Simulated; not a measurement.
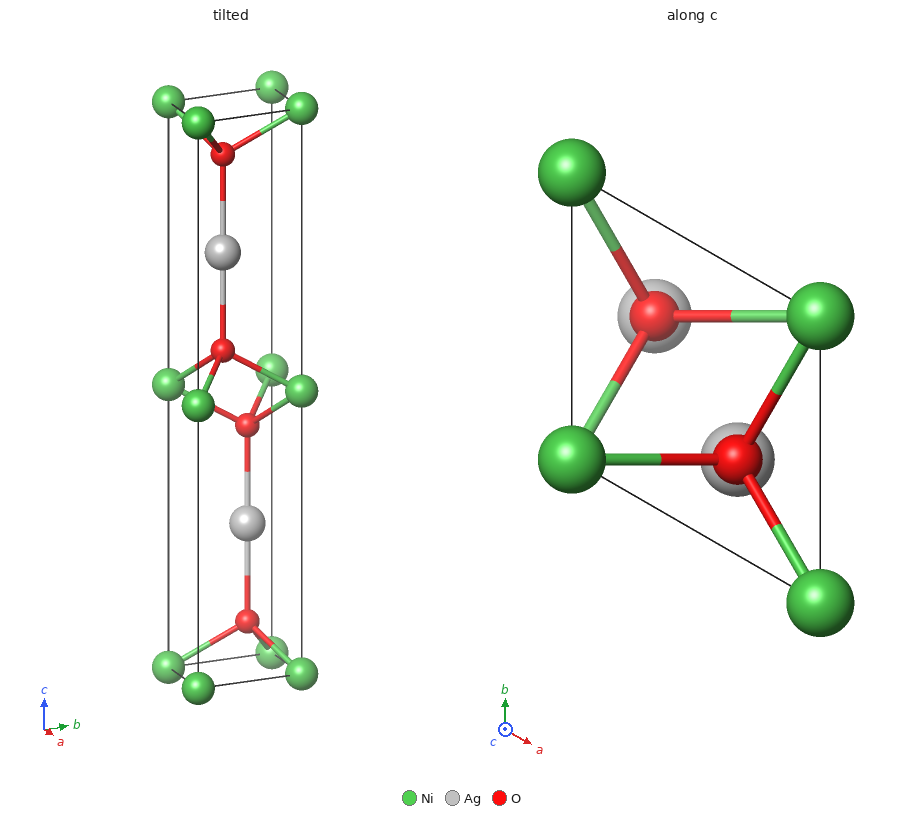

The figure gives a ball-and-stick picture of the atoms, viewed slightly off an axis and along the c axis. The parallelepiped is the conventional unit cell.

Cell dimensions are a = 3.020 Å, b = 3.020 Å, c = 12.367 Å, α = 90.00°, β = 90.00°, γ = 120.00°.

Bonds are drawn for Ag–O up to 2.70 Å, Ni–O up to 2.47 Å (cut-off distances).

Q: What ratio of elements does the structure have?

A: NiAgO2. The cell holds 2 Ni, 2 Ag, 4 O, counting shared atoms by their share.

Q: Give the prototype.

A: Delafossite (2H) type.

Q: Describe the connectivity.

A: The bonds build a three-dimensional framework.

Provenance: a structure listed in the Materials Project. It was relaxed at fixed volume with DFT PBEsol, scalar-relativistic, plane waves, PAW.

At this level of theory the cell isn't at rest (stretched, at -13 GPa), so its distances can differ from those at equilibrium, the more so the softer the solid.

The PBEsol fixed-volume relaxation behind this (8 atoms in its input) took 2.5 min (wall time) on 2 threads of Arm Neoverse V1, with a peak memory of 0.76 GiB. The host was shared, and the program was a development build.
